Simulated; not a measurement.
A series of calculations on CaF₂

Part 1: Vibrations

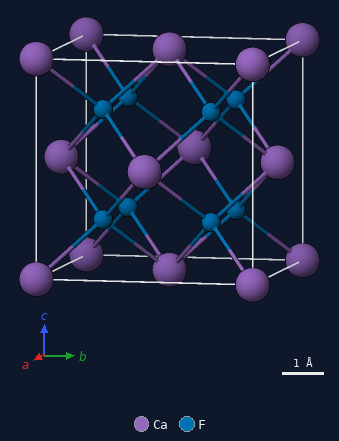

Lattice vibrations of solid CaF$_{2}$, at the zone centre. Style: ball-and-stick. Shown: the conventional cell (4 times the calculation's cell), slightly off an axis. Lengths and directions refer to the drawn axes.

All numbers below come from an electronic-structure code, DFT PBE, scalar-relativistic, plane waves, PAW. (plane-wave cutoff 420 eV; k-point mesh 8 × 8 × 8; occupations fixed; no spin polarisation)

Frequencies are those without the non-analytic (LO–TO) term.

> Which optical modes does it have, at what frequencies, and is it stable there?

The calculation's cell holds 3 atoms, so there are 6 optical modes, in 2 levels. The optical modes span T₁u + T₂g. No level is unstable.

```csv
level,symmetry,frequency (cm⁻¹),activity
1,T₁u,228,infrared-active
2,T₂g,306,Raman-active
```

The displacement patterns (one member of each degenerate set):

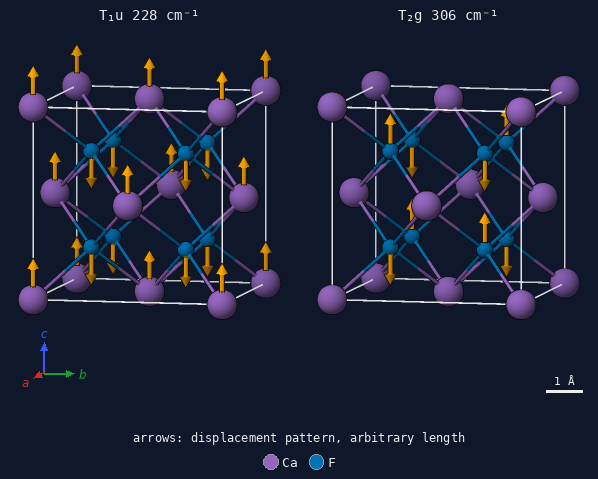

Part 2: Softest mode

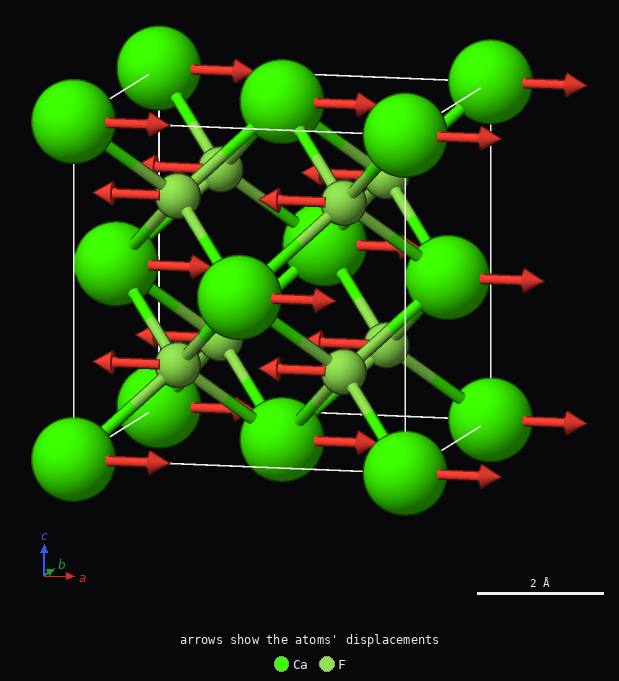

The lowest optical mode of a crystal of CaF2 relaxed at 3 GPa, space group Fm-3m (No. 225), at the zone centre. Displacements are drawn as red arrows; their common scale and sign are arbitrary. A ball-and-stick model of the conventional cell (4 times the calculation's cell), seen slightly off an axis. Lengths and directions refer to the drawn axes.

Theory: DFT PBE, scalar-relativistic, plane waves, PAW.

The input:
```yaml
crystal:
  lattice:
    - [0.0, 2.7229383583, 2.7229383583]
    - [2.7229383583, 0.0, 2.7229383583]
    - [2.7229383583, 2.7229383583, 0.0]
  atoms:
    - { symbol: Ca, position: [0.0, 0.0, 0.0] }
    - { symbol: F, position: [0.25, 0.25, 0.25] }
    - { symbol: F, position: [0.75, 0.75, 0.75] }
basis:
  ecutwfc: 420
kpoints:
  mp_grid: { grid: [8, 8, 8] }
hamiltonian:
  xc: pbe
scf:
  occupations: { method: fixed }
output:
  eigenvalues: true
phonons:
  method: dfpt
  dielectric: true
  rigid_motions: translations
  eigenvectors: true
```

Run as
```bash
dft run input.yaml --threads 1 --pin off --max-ram 3072MiB --backend cpu --events-out ev --progress --plain --runs-dir out
```

Frequencies are those without the non-analytic (LO–TO) term.

Q: Is the structure stable against all modes at this point?

A: Yes: this softest mode has a real frequency, and so have all others here. That speaks for this wave vector alone: the rest of the zone wasn't checked in this run. This is the T₁u mode (triply degenerate; one member of the set is drawn) at 252 cm⁻¹, the lowest optical level, infrared-active by symmetry. The F sublattice moves against the Ca sublattice, along a; the kinetic energy is shared as F 51 %, Ca 49 %. Its infrared intensity is 20 (D/Å)²/amu for the set. The value is the transverse one; the longitudinal partner lies at 466 cm⁻¹.

Part 3: Softest mode

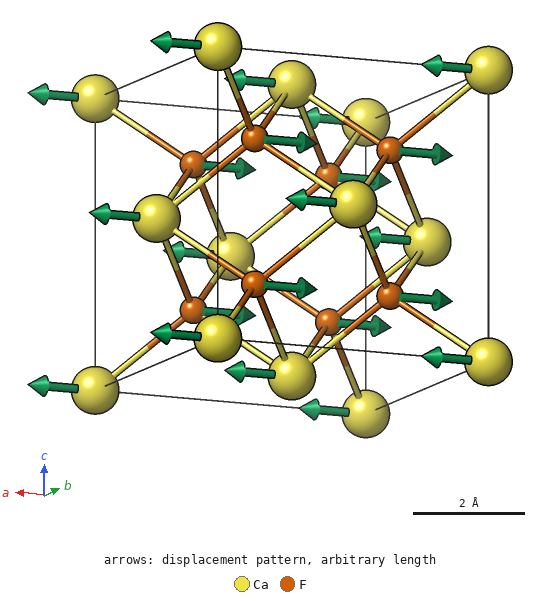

The lowest optical mode of crystalline CaF2 relaxed at 8 GPa, space group Fm-3m (No. 225), at the zone centre. Displacements are drawn as green arrows; their common scale and sign are arbitrary. The picture is a ball-and-stick view of the conventional cell (4 times the calculation's cell), seen from a free direction. Lengths and directions refer to the drawn axes.

Level of theory: DFT PBE, scalar-relativistic, plane waves, PAW.

Input
```yaml
crystal:
  lattice:
    - [0.0, 2.678362669, 2.678362669]
    - [2.678362669, 0.0, 2.678362669]
    - [2.678362669, 2.678362669, 0.0]
  atoms:
    - { symbol: Ca, position: [0.0, 0.0, 0.0] }
    - { symbol: F, position: [0.25, 0.25, 0.25] }
    - { symbol: F, position: [0.75, 0.75, 0.75] }
basis:
  ecutwfc: 420
kpoints:
  mp_grid: { grid: [8, 8, 8] }
hamiltonian:
  xc: pbe
scf:
  occupations: { method: fixed }
output:
  eigenvalues: true
phonons:
  method: dfpt
  dielectric: true
  rigid_motions: translations
  eigenvectors: true
```

Launched with:
```bash
dft run input.yaml --threads 1 --pin off --max-ram 3072MiB --backend cpu --events-out ev --progress --plain --runs-dir out
```

Frequencies are those without the non-analytic (LO–TO) term.

**Is the structure stable against all modes at this point?**

Yes: this softest mode has a real frequency, and so have all others here. That speaks for this wave vector alone: the rest of the zone wasn't checked in this run. This is the T₁u mode (triply degenerate; one member of the set is drawn) at 285 cm⁻¹, the lowest optical level, infrared-active by symmetry. The F sublattice moves against the Ca sublattice, along a; the kinetic energy is shared as F 51 %, Ca 49 %. Its infrared intensity is 20 (D/Å)²/amu for the set. The value is the transverse one; the longitudinal partner lies at 492 cm⁻¹.

Timing: 3 timed runs behind this (PBE phonon) needed 32 to 37 s of wall time each, on one thread of AMD EPYC 7R43 (Zen 3). The hosts were shared with other jobs. The program was a development build.
